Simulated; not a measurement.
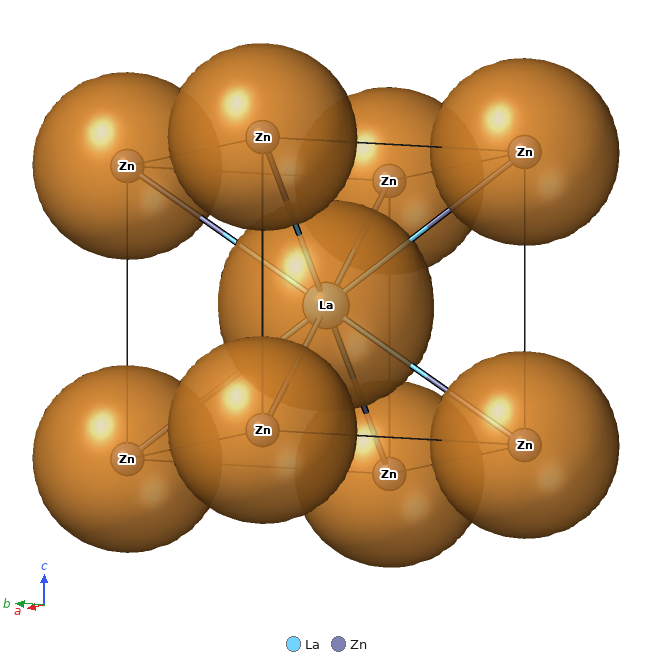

Figure. LaZn. Isosurface of the valence charge density (pseudo) at 0.2 e/Å³ (orange), seen at an oblique angle. Sticks mark near contacts.

Space group Pm-3m.

Theory: Kohn-Sham DFT of a periodic cell, r2SCAN, built-in PAW.

The density is the valence pseudo-density of a PAW calculation; it isn't the true density close to the nuclei.

```cif
data_structure
_symmetry_space_group_name_H-M 'P 1'
_symmetry_Int_Tables_number 1
_cell_length_a 3.7580
_cell_length_b 3.7580
_cell_length_c 3.7580
_cell_angle_alpha 90.000
_cell_angle_beta 90.000
_cell_angle_gamma 90.000
_cell_volume 53.07
loop_
_atom_site_label
_atom_site_type_symbol
_atom_site_fract_x
_atom_site_fract_y
_atom_site_fract_z
_atom_site_occupancy
La1 La 0.50000 0.50000 0.50000 1
Zn1 Zn 0.00000 0.00000 0.00000 1
```

**What does this surface tell about the bonding?**

At this value the density breaks into separate islands; it holds about 80 % of the electrons treated as valence (semicore included). It bridges none of the near contacts. It is pinched off along the sampled La–Zn (3.25 Å) contacts. On the grid the lowest density along these lines, outside the cores, is 0.13 e/Å³ (La–Zn, 3.25 Å).

Time and hardware: the r2SCAN cell relaxation behind this (2 atoms in its input) needed 11 s of wall time on 2 threads of Arm Neoverse V1, with a peak memory of 0.46 GiB. Launch command: `dft run input.yaml --threads 2 --pin off --max-ram 5632MiB --backend cpu --events-out ev --progress --plain --runs-dir out`. The host was shared, so the time is rough. The program was a development build.
